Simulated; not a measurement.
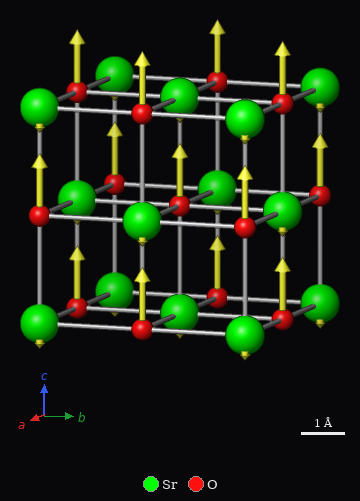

One vibrational mode of crystalline SrO relaxed at −3 GPa at the zone centre. The yellow arrows give the relative displacements of the atoms. The picture is a ball-and-stick view of the conventional cell (4 times the calculation's cell), seen slightly off an axis. Lengths and directions refer to the drawn axes.

Computed with DFT PBEsol, scalar-relativistic, plane waves, PAW. (plane-wave cutoff 420 eV; k-point mesh 8 × 8 × 8; occupations fixed; target pressure -3 GPa; no spin polarisation)

Frequencies are those without the non-analytic (LO–TO) term.

Q: Describe the mode and give its frequency.

A: This is the T₁u mode (triply degenerate; one member of the set is drawn) at 182 cm⁻¹, the only optical level, infrared-active by symmetry. The O sublattice moves against the Sr sublattice, along c; it stretches the shortest O–Sr bonds (2.59 Å); the kinetic energy is shared as O 85 %, Sr 15 %. Its infrared intensity is 30 (D/Å)²/amu for the set. The value is the transverse one; the longitudinal partner lies at 441 cm⁻¹.

The PBEsol phonon run behind this needed 48 s on one thread (processor not recorded). Command: `dft run input.yaml --threads 1 --pin off --max-ram 1228MiB --backend cpu --events-out ev --progress --plain --runs-dir out`. The program was a development build.
